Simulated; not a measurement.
# SrO (I4/mmm): single point with PBE

Aim: the single point of SrO with PBE.

Program: an electronic-structure code. These are calculated values, not measurements. Logs are shortened: lines on timing, memory, paths and dates and some standing lists are left out, and cuts for length are marked.

## (1) The cell of the first run

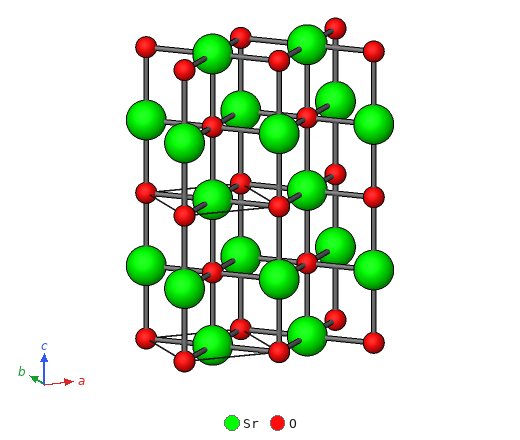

The structure, seen slightly off an axis (strontium green, oxygen red).

## (2) Single point, PBE (strained by +4 %)

Input file input.yaml:

```yaml
crystal:
  lattice:
    - [0.0, 2.5663, 2.668952]
    - [2.5663, 0.0, 2.668952]
    - [2.5663, 2.5663, 0.0]
  atoms:
    - { symbol: Sr, position: [0.5, 0.5, 0.5] }
    - { symbol: O, position: [0.0, 0.0, 0.0] }
hamiltonian:
  xc: pbe
  pseudopotentials: { kind: paw }
kpoints:
  mp_grid: { grid: [9, 9, 9] }
scf:
  occupations: { method: fermi_dirac, width: 0.05 }
output:
  forces: true
  stress: true
  eigenvalues: true
```

Potentials or basis: built-in PAW.

Command:

```bash
$ dft run input.yaml --threads 2 --pin off --max-ram 5632MiB --backend cpu --events-out ev --progress --plain --runs-dir out
```

Output:

```text
Warning: RAYON_NUM_THREADS=2 ignored (pool sized by the plan → 2); use --threads N
Engine: dft, aarch64-unknown-linux-gnu
Pseudopotentials: kind: paw
Pseudopotential: Sr, paw, valence charge 10, recommended cutoff 420 eV (normal), Sr.paw
Pseudopotential: O, paw, valence charge 6, recommended cutoff 420 eV (normal), O.paw
Functional definition: PBE
  parameter kappa = 0.804
  parameter beta = 0.06672455060314922
  exchange = pbe_x(kappa = kappa, mu = beta*pi^2/3)
  correlation = pbe_c(beta = beta)
Crystal: 2 atoms, lattice volume = 35.155 Å³
Basis set: ecut = 420 eV, 701 PW (Γ), exchange–correlation on 50×50×50 points (8 copies of the dense FFT grid, shifted against one another)
Bands: 12, of which v1, the nominal top of the filled ones, is band 8 counted from 1 (7 counted from 0)
Symmetry: 16 space group operations
Space group: I4/mmm (ITA 139), of the structure as read, at distance tolerance 3.3e-5 Å
k-points: 75 of 729
Non-local potential: Sr, projectors of the file, l = 0: 3, l = 1: 2, l = 2: 2
Non-local potential: O, projectors of the file, l = 0: 2, l = 1: 2, l = 2: 1
PAW form: soft (Blöchl's): semilocal exchange-correlation on the pseudo side does not see the compensation charge
PAW one-centre angular grid: Sr, 110 points (default); XC on 64 Gauss nodes
PAW one-centre angular grid: O, 110 points (default); XC on 64 Gauss nodes
Initial density: superposition of atomic densities (neutral atoms: chi_scale 0, normalization atom), corrected by the library's trained network
Initial wavefunctions: pseudopotential atomic-orbital guess
Functional: x = pbe(κ = 0.804, μ = 0.2195149727645171), c = pbe(β = 0.06672455060314922)
SCF iter   1: F=—  HF=-4114.615690 eV  |F-HF|=—  |Δ(HF+E_count)|=         —  Δρ=3.88e-4  dr2=1.27e-5  ethr=1.77e-3  ⟨swp⟩=8.5  Hψ=7190  notcnv=0
preconditioner: auto → none  [insulator: Δε(μ)=3.299 eV  Ē_g=16.054 eV  σ=0.050 eV  W_gap=1.00  n_scr=10 (ndim 8)  ℏωp=23.4 eV  f_vac=0.000  D(μ)=0.00/eV (n_scr^D=0)  ε∞_Penn≈3.1]
SCF iter   2: F=—  HF=-4114.616636 eV  |F-HF|=—  |Δ(HF+E_count)|=   9.46e-4  Δρ=4.20e-4  dr2=6.61e-5  ethr=7.96e-8  ⟨swp⟩=4.1  Hψ=2962  notcnv=0
SCF iter   3: F=—  HF=-4114.616668 eV  |F-HF|=—  |Δ(HF+E_count)|=   3.22e-5  Δρ=1.45e-4  dr2=4.42e-6  ethr=7.96e-8  ⟨swp⟩=3.0  Hψ=1597  notcnv=0
SCF iter   4: F=—  HF=-4114.616688 eV  |F-HF|=—  |Δ(HF+E_count)|=   2.03e-5  Δρ=6.66e-5  dr2=1.18e-6  ethr=2.77e-8  ⟨swp⟩=3.0  Hψ=1450  notcnv=0
SCF iter   5: F=—  HF=-4114.616689 eV  |F-HF|=—  |Δ(HF+E_count)|=   4.30e-7  Δρ=2.92e-5  dr2=2.84e-7  ethr=7.36e-9  ⟨swp⟩=1.9  Hψ=1096  notcnv=0
SCF iter   6: F=-4114.616689 eV  HF=-4114.616689 eV  |F-HF|=4.20e-8  |Δ(HF+E_count)|=   7.67e-9  Δρ=1.12e-5  dr2=4.80e-8  ethr=6.25e-10  ⟨swp⟩=3.8  Hψ=4025  notcnv=0
SCF 1 converged in 6 iterations: F = -4114.616689 eV  dr2 = 4.80e-8
SCF converged after 6 iterations
Free energy (F): -4114.616689 eV
Harris-Foulkes:  -4114.616689 eV  (|F-HF|=4.20e-8)
Internal energy: -4114.616689 eV  (E = F + TS)
E sigma→0 (E₀):  -4114.616689 eV
Fermi energy:    9.290746 eV
--- Per-component energies (eV) ---
  E_band       = -64.473515
  E_kinetic    = 422.137409
  E_local      = -881.053660  (includes V_loc(G=0)·N_el)
  E_nonlocal   = 250.054158
  E_hartree    = 239.509660
  E_xc         = -249.116131
  E_vxc        = -258.814024  (∫ρ·V_xc dr)
  E_paw        = -2852.271998  (= ΣΔE_a)
  E_vpaw       = -75.815976  (= ΣTr[D̂ρ^β])
  E_aug_tail   = 0.002390  (compensation charges beyond the density's cutoff)
  E_ewald      = -1043.878517
  E_smearing   = -0.000000  (= −TS)
  E_closure    = -0.000000  (closes the sum)
  Σ components = -4114.616689   (vs F -4114.616689, Δ=0.00e0)
--- Forces (eV/Å), atoms counted from 1 ---
  atom   1  Sr    -0.00000000     0.00000000     0.00000000
  atom   2  O     -0.00000000     0.00000000    -0.00000000
  max |Σ_I F_I| component: 2.37e-30 eV/Å
--- Stress (GPa, compression-positive) ---
        1.396699       0.000000       0.000000
        0.000000       1.396699       0.000000
        0.000000       0.000000      -2.696012
  P = ⅓ Tr σ = 0.0325 GPa (0.325 kbar)
--- Band table (eV; the first three rows and the last of 75) ---
  k-point 0: bands = ["-24.8484", "-7.4513", "-6.5452", "-6.5108", "-6.5108", "7.4996", "7.6130", "7.6130", "11.3094", "13.5723", "13.8630", "13.8630"]
  k-point 1: bands = ["-24.8346", "-7.7544", "-6.5508", "-6.5162", "-6.2490", "7.2066", "7.4075", "7.4618", "11.8592", "13.5970", "13.9435", "14.0843"]
  k-point 2: bands = ["-24.7994", "-8.2475", "-6.5829", "-6.5297", "-5.8424", "6.5166", "7.0729", "7.1109", "13.0909", "13.5401", "14.5776", "14.7030"]
  k-point 74: bands = ["-24.7052", "-7.7051", "-7.3684", "-6.7846", "-6.5119", "6.9634", "7.2936", "7.4038", "11.3263", "15.4187", "16.6367", "17.8300"]
```

Wall time 1 s (2 threads of Arm Neoverse V2, shared host); peak memory 0.29 GiB.

Results:

```
Free energy            : -4114.6167 eV
Pressure               : 0.0 GPa
Band gap on the k mesh : 3.31 eV, indirect (least direct gap 3.40 eV)
```

Stress tensor (GPa, compression positive):
```
 1.40  0.00  0.00
 0.00  1.40  0.00
 0.00  0.00 -2.70
```

Levels at points of the mesh, in eV from the valence-band top:
```
           k point  band 4  band 5  band 6  band 7  band 8  band 9  band 10  band 11  band 12
(0.00, 0.00, 0.00)  -14.12  -14.12   -0.11    0.00    0.00    3.70     5.96     6.25     6.25
```

Caveat: odd divisions of the mesh miss points on the zone boundary, where band edges often lie, so the gap on the mesh can be too wide; the pressure holds a Pulay correction of +0.4 GPa for the finite cutoff.
